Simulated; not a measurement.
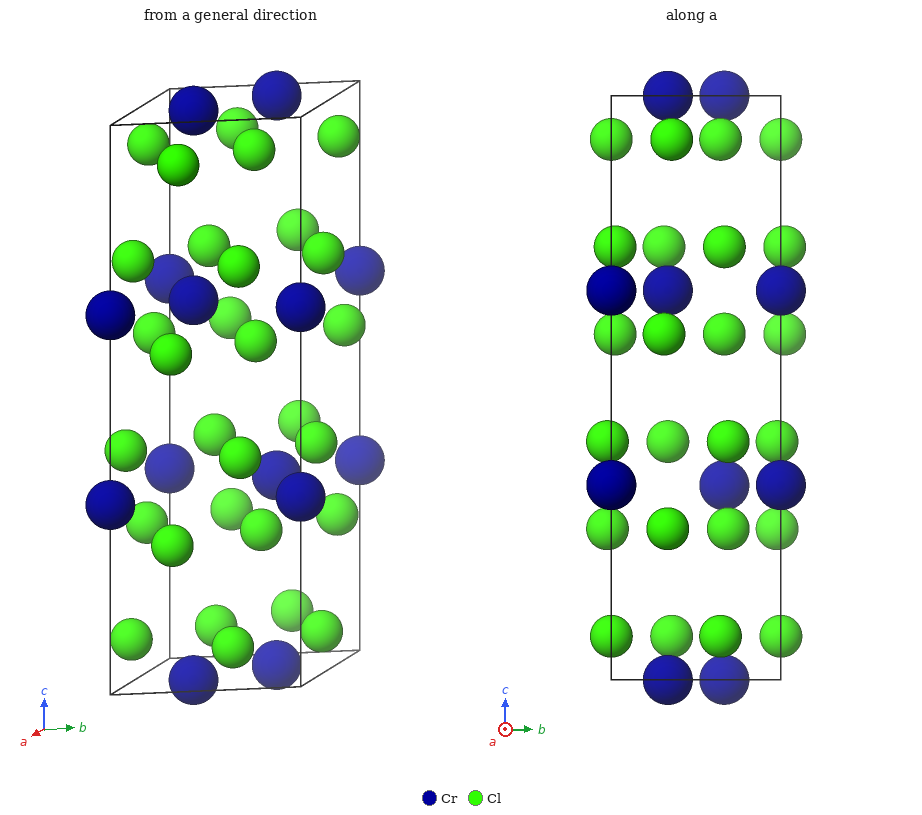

Shown here is a spheres-only view of the crystal, taken from a general direction and along the a axis. The conventional unit cell is outlined; an atom on or near a face, edge or corner is repeated at each equivalent position.

Formula?

Answer. CrCl₃. The cell holds 6 Cr, 18 Cl, counting shared atoms by their share.

Which crystal system and lattice type is this?

Answer. Rhombohedral (trigonal R) lattice; the crystal system is trigonal.

Provenance: a structure listed in the Materials Project. Earlier steps of the study may have refined or changed the cell and positions. It went into a calculation with the program.

Timing: the PBEsol single point behind this (8 atoms in its input) needed 38 s of wall time on 2 threads of AMD EPYC 7R43 (Zen 3), with a peak memory of 0.84 GiB. The host was shared, and the program was a development build.
